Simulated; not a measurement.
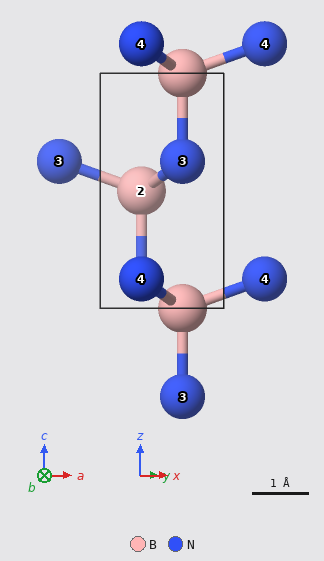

A scan of solid BN (P6_3mc): the cell is strained in shear in the xz plane, with the atoms kept at their fractional coordinates. x, y and z are the Cartesian axes of the input. The picture shows the reference cell. A ball-and-stick model of the cell of the calculation, seen along the b axis.

These are results of DFT PBE, scalar-relativistic, plane waves, PAW, not measurements. Settings: plane-wave cutoff 420 eV; k-point mesh 12 × 12 × 6; occupations gaussian; smearing width 0.05 eV; no spin polarisation. Energies (free energies at the smearing named) are counted from the relaxed crystal.

```xyz
4
Lattice="2.5546 0.0000 0.0000 -1.2773 2.2123 0.0000 0.0000 0.0000 4.2245" Properties=species:S:1:pos:R:3 pbc="T T T"
B     1.2773    0.7374    4.2237
B     0.0000    1.4749    2.1114
N     1.2773    0.7374    2.6411
N     0.0000    1.4749    0.5289
```

Q: Give the energy at each point (the strain: −0.0600, −0.0450, −0.0300, −0.0150, 0.0000, 0.0075, 0.0150, 0.0225, 0.0300, 0.0375, 0.0450, 0.0525, 0.0600).

A:
```csv
engineering shear strain,E − E(ref) (meV/atom)
−0.0600,22.3
−0.0450,12.6
−0.0300,5.6
−0.0150,1.4
0.0000,0.0
0.0075,0.3
0.0150,1.4
0.0225,3.1
0.0300,5.6
0.0375,8.7
0.0450,12.6
0.0525,17.1
0.0600,22.3
```

Points that are alike by symmetry were computed once.

Of the computed points the lowest is at the strain 0.00, 0.0 meV/atom. The curvature at zero strain, (1/V) d²E/dε², is about 330 GPa; it is C₅₅ with clamped ions. The distortion takes the space group from P6_3mc to Cc. At the strain −0.06 the cell of the drawing goes a 2.555 → 2.556 Å, c 4.225 → 4.226 Å, α 90.0° → 88.3°, β 90.0° → 93.4°.

As a plot (hollow markers are points alike by symmetry):

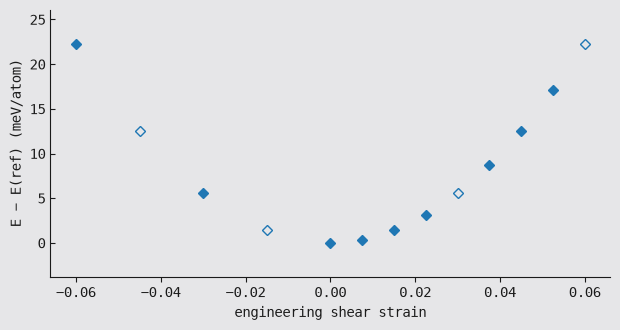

Time and hardware: 9 of the runs behind this (PBE single point; inputs of 4 atoms) needed 1.5 to 7.7 s of wall time each (median 7.6 s), on 1 to 2 threads of Arm Neoverse V1 or Intel Xeon Platinum 8259CL (Skylake/Cascade Lake). Launch command of the longest: `dft run input.yaml --threads 1 --pin off --max-ram 2560MiB --backend cpu --events-out ev --progress --plain --runs-dir out`. The hosts were shared, so the times are rough. The program was a development build.
